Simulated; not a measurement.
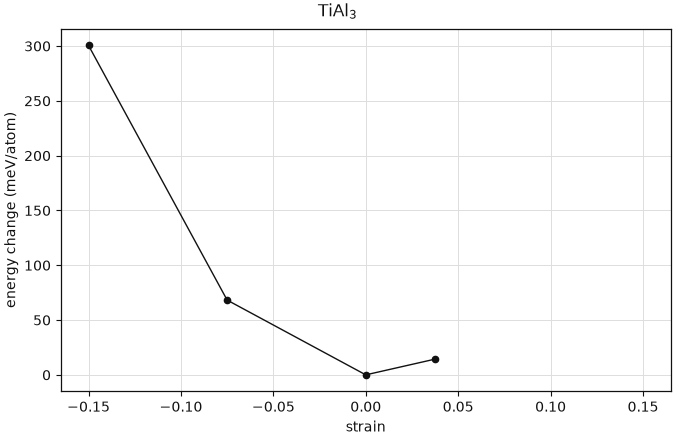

Plotted: energy change against strain for TiAl₃, space group I4/mmm (No. 139).

Structure:
```
CELL_PARAMETERS angstrom
-1.92267 1.92267 4.31140
1.92267 -1.92267 4.31140
1.92267 1.92267 -4.31140
ATOMIC_POSITIONS crystal
Ti 0.00000 0.00000 0.00000
Al 0.50000 0.50000 0.00000
Al 0.75000 0.25000 0.50000
Al 0.25000 0.75000 0.50000
```

Computed with an electronic-structure code: homogeneous strain of a crystal along one Voigt pattern with engineering shear, fractional coordinates fixed, by plane-wave density functional theory with PAW datasets, free energies less that of the undisturbed cell; scalar-relativistic. Level: PBE, no spin polarisation.

- wave cutoff: 420 eV
- k mesh: 18×18×18
- occupations: Gaussian
- smearing width: 0.15 eV
- k shift: (0, 0, 0) (mesh steps)
- start: relaxed
- strain pattern: (0, 0, 1, 0, 0, 0) (xx yy zz yz xz xy with engineering shear)

The points at strain 0.1125 and 0.1500 are left out of the plot. What values does the calculation give there?

| strain | energy change (meV/atom) |
| --- | --- |
| 0.1125 | 110 |
| 0.1500 | 181 |

Timing: 6 of the runs behind this (PBE single point; inputs of 4 atoms) took 47 to 60 s of wall time each (median 49 s), on one thread of Intel Xeon at 2.5 GHz (Skylake/Cascade Lake). The hosts were shared with other jobs. The program was a development build.
